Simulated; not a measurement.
System: Pt, space group P6_3/mmc (No. 194).

Starting cell:
```
CELL_PARAMETERS angstrom
2.76067 0.00000 0.00000
-1.38033 2.39081 0.00000
0.00000 0.00000 4.79213
ATOMIC_POSITIONS crystal
Pt 0.33333 0.66667 0.25000
Pt 0.66667 0.33333 0.75000
```

Method: plane-wave DFT, no spin polarisation; energies at scaled volumes of the given cell, shape and fractions fixed, counted from the fit's minimum, third-order Birch-Murnaghan fit. Level: r2SCAN.

- k mesh: 11×11×6
- occupations: Fermi–Dirac
- smearing width: 0.05 eV
- potentials: built-in PAW
- wave cutoff: 500 eV
- density cutoff: 2000 eV

Predict the energy and pressure against volume. The volume takes the values 14.87, 15.18, 15.50, 15.81, 16.13, 16.45, 16.76 Å³/atom.

A third-order Birch–Murnaghan fit gives V0 = 15.42 Å³/atom, B0 = 266 GPa and B′ = 5.5. The energy is 17.97 meV/atom at volume 14.87 Å³/atom and 80.85 meV/atom at 16.76 Å³/atom; the lowest computed point is at volume 15.50 Å³/atom (0.31 meV/atom), in a single well. The pressure falls from 10.77 GPa at volume 14.87 Å³/atom to −17.64 GPa at 16.76 Å³/atom, and changes sign near 15.43 Å³/atom.

```tsv
volume (Å³/atom)	energy (meV/atom)	pressure (GPa)
14.87	17.97	10.77
15.18	3.19	4.34
15.50	0.31	-1.30
15.81	7.85	-6.24
16.13	24.53	-10.56
16.45	49.20	-14.34
16.76	80.85	-17.64
```

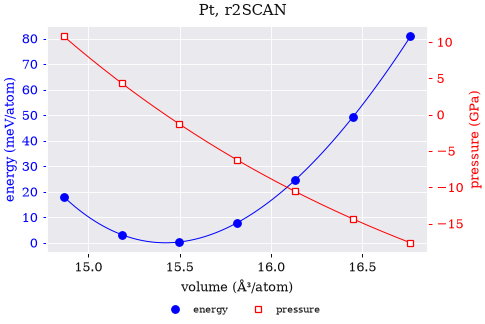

Keep in mind: spin-orbit coupling left out, heavy elements; the atomic fractions, and in a volume scan the shape, are frozen while scaling, which makes layered, chain and framework solids too stiff.

A run of the r2SCAN equation of state behind this (2 atoms in its input) took 30 s (wall time) on one thread of Intel Xeon at 2.3 GHz. The host was shared, and the program was a development build.
